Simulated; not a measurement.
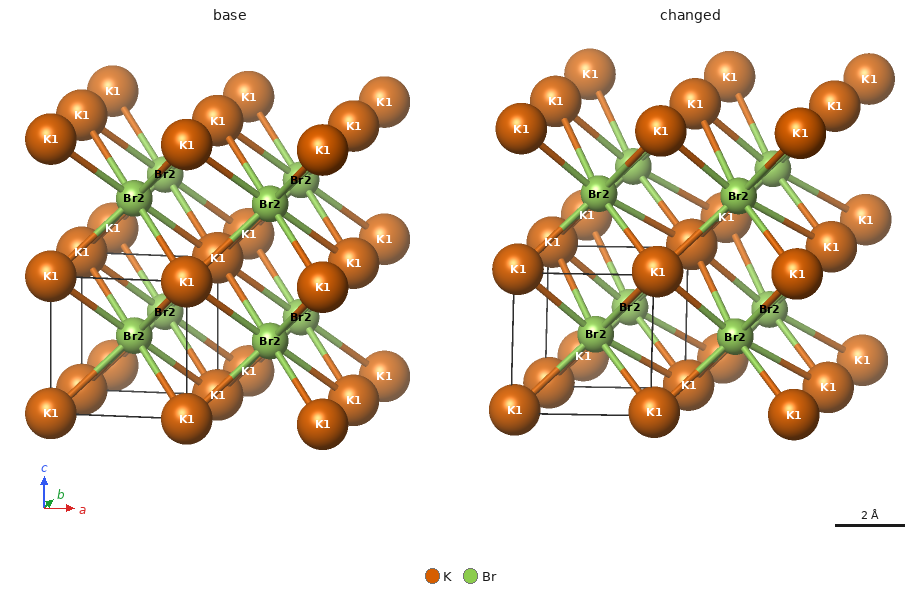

Left: a symmetric starting cell of KBr. Right: the same structure after one change, at the same scale. The picture is a ball-and-stick view of the cell of the calculation, repeated 2 × 2 × 2 with one cell outlined, seen slightly off an axis.

Computed with an electronic-structure code, DFT PBE, scalar-relativistic, plane waves, PAW. (plane-wave cutoff 420 eV; k-point mesh 6 × 6 × 6; occupations gaussian; smearing width 0.02 eV; no spin polarisation)

> What distinguishes the right structure from the left one?

The cell is strained by +6.3 % along [1 1 1] and +0.3 % across it (volume +6.8 %) and atoms are displaced by 0.16 Å relative to the cell: Br2 0.16 Å along [−1 −1 −1], K1 0.16 Å along [1 1 1]. No relaxation follows. The starting cell wasn't computed here and needn't be at equilibrium, so the pressure needn't be due to the change alone.

> And its effect?

Some distances before and after: Br–K 3.502 → 3.402 to 4.040 Å. The space group (tolerance 0.01 Å) goes from Pm-3m (No. 221) to R3m (No. 160). The pressure is −0.6 GPa (not all of it need come from the change, since the unchanged cell can be under pressure at this level too). The principal stresses (compression positive) are −0.4 GPa along [1 1 1] and −0.7 GPa across it. The largest forces, 0.068 eV/Å, act on K1 and Br2; on Br2 it points along [1 1 1]. The forces point straight back along the displacements (cosine −1.00).

Timing: the PBE single point behind this (2 atoms in its input) needed 2 s of wall time on one thread (processor not recorded). The program was a development build.
